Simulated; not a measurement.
# HfH₂: what the electrons do

Space group I4/mmm.

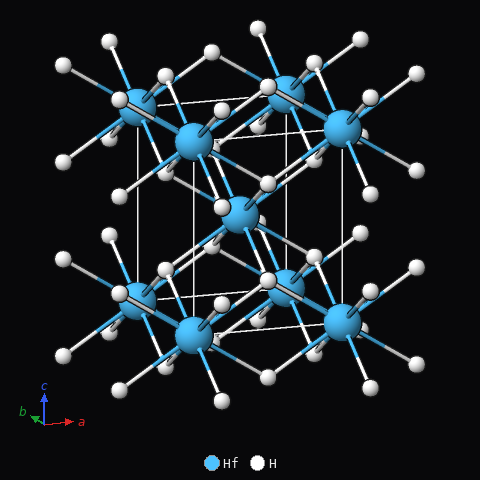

The conventional cell.

The calculation's input:

```
crystal:
  lattice:
    - [-1.739, 1.739, 2.1805]
    - [1.739, -1.739, 2.1805]
    - [1.739, 1.739, -2.1805]
  atoms:
    - { symbol: Hf, position: [0.0, 0.0, 0.0] }
    - { symbol: H, position: [0.75, 0.25, 0.5] }
    - { symbol: H, position: [0.25, 0.75, 0.5] }
basis:
  ecutwfc: 500
  fft_grid_basis: typed
kpoints:
  mp_grid: { grid: [14, 14, 14] }
hamiltonian:
  xc: pbe
  pseudopotentials: { kind: paw }
scf:
  occupations: { method: gaussian, width: 0.05 }
output:
  forces: true
  stress: true
  eigenvalues: true
  bader: true
  write_density: true
  volumetric_format: npy
  elf: true
```

Command:

```sh
dft run input.yaml --threads 1 --pin off --max-ram 2560MiB --backend cpu --events-out ev --progress --plain --runs-dir out
```

The picture shows the conventional cell (a = 3.48 Å, b = 3.48 Å, c = 4.36 Å, α = 90.00°, β = 90.00°, γ = 90.00°).

All numbers below come from DFT PBE, scalar-relativistic, plane waves, PAW.

Core electrons are frozen (PAW), so the maps are meaningful between the atoms, not at the nuclei.

## 1. Bonding charge

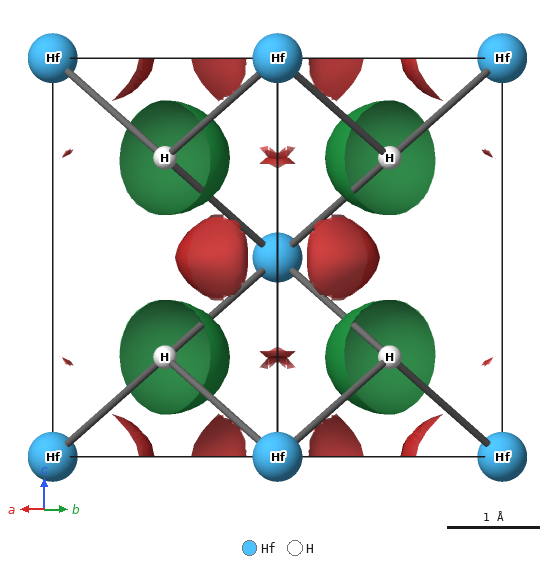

Density of the crystal less the sum of free-atom densities: green surfaces at +0.05 and red ones at −0.05 e/Å³, in the conventional cell seen along [110] (the regions close to the nuclei are left out). Cores are masked to 1.0 Å (Hf) and 0.4 Å (H).

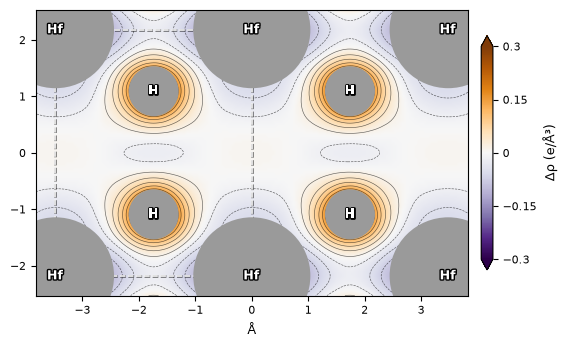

Also shown: a map on the (100) plane of the conventional cell, with grey discs over the atomic cores.

Question: Read the map: where is density gained and where lost?

Answer: H–Hf (2.05 Å): Δρ is −0.04 e/Å³ at the midpoint (inside or at the edge of a masked core, so read it with care).
Hf–Hf (3.29 Å): Δρ is about zero at the midpoint (this contact isn't in the plane drawn).
Over the whole cell, outside the masked cores, the largest gain lies at the edge of the masked core of H, and the largest loss lies at the edge of the masked core of Hf.
The rearranged charge, half the integral of |Δρ|, is about 0.14 e an atom.
Bader charges: Hf +1.51 and H −0.76 e.

## 2. One group of states

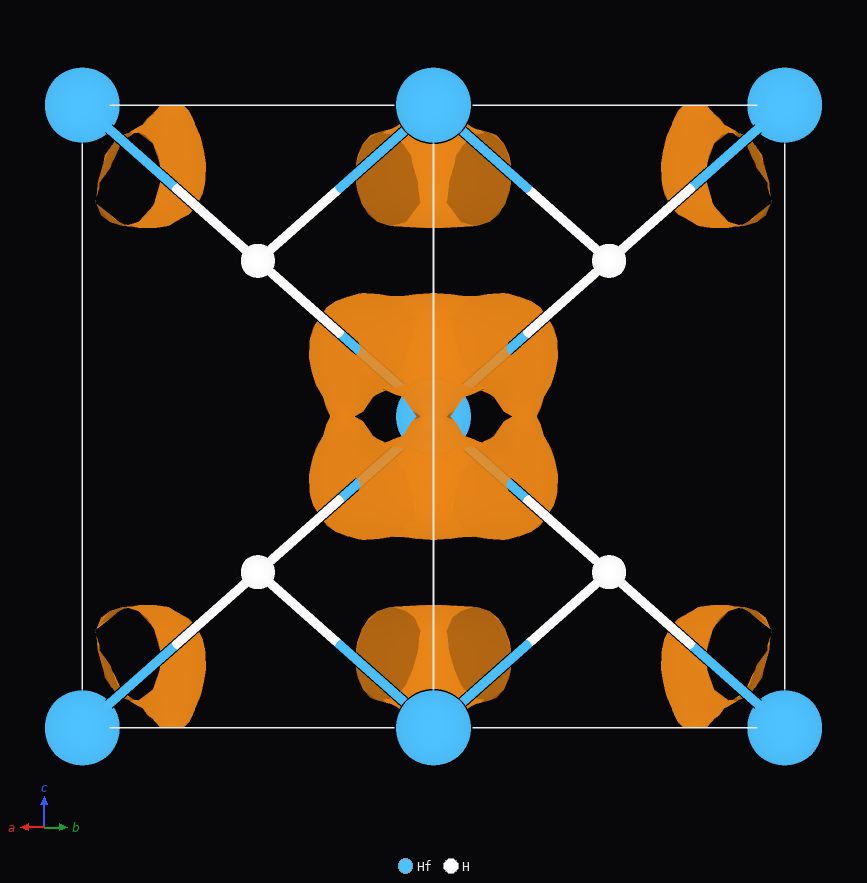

Density of the Kohn–Sham states from −0.25 to +0.25 eV about the Fermi level (the states at the Fermi level), scaled to one electron a cell: orange surface at 0.08 1/Å³, in the conventional cell seen along [110].

Question: Describe these states.

Answer: Projected on a minimal set of atomic orbitals (Löwdin), they are Hf 5d (over 95 %).
In space (atomic cells sized by Bader volumes) the density divides as Hf about 70 % and H about 30 %. The two measures disagree here: the projection uses a minimal set of atomic orbitals, while the spatial cells share out diffuse density by volume.

## 3. Moving an atom

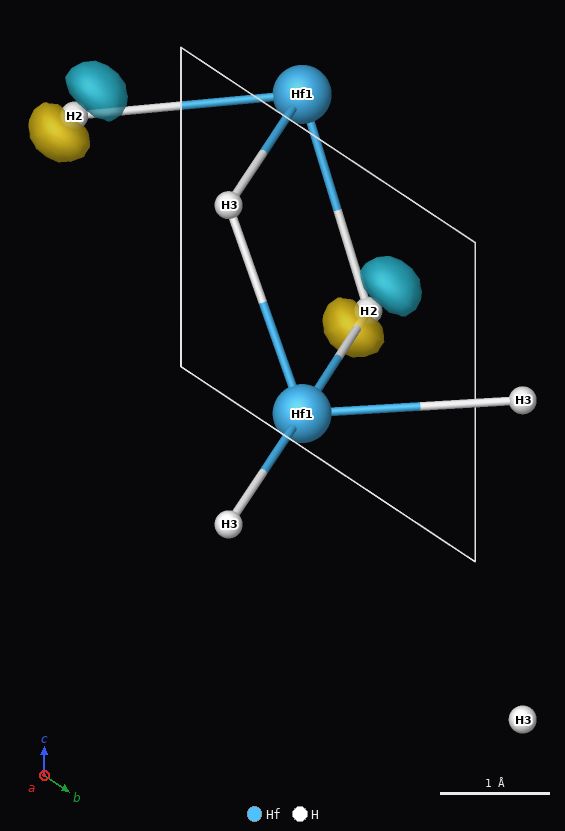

HfH₂: one atom of the 3-atom cell (and its periodic copies) was moved a little. Density after less density before, yellow at +0.15 and cyan at −0.15 e/Å³, seen along the a axis; cell a = 3.29 Å, b = 3.29 Å, c = 3.29 Å, α = 116.11°, β = 116.11°, γ = 96.88°. The lobes lie largely inside the PAW sphere, where the density is a smoothed one.

Question: Which atom moved, and which way?

Answer: H2 moved towards the yellow lobe, down and to the left in the picture. In the run the shift was 0.10 Å roughly along [−1 −1 −2] in the axes of the cell drawn.

Question: What restoring force does the calculation give for this move?

Answer: The force on it changes by 0.46 eV/Å along the move, against it: a stiffness of about 4.6 eV/Å² for this sublattice shift.

## 4. Putting it together

Charge passes from Hf (Pauling electronegativity 1.30) to H (2.20), the direction that the scale predicts.

Run times: 40 s (base cell), 12 s (state densities) and 2.3 min (moved atom), on 1 thread of Arm Neoverse N1, on a shared host.
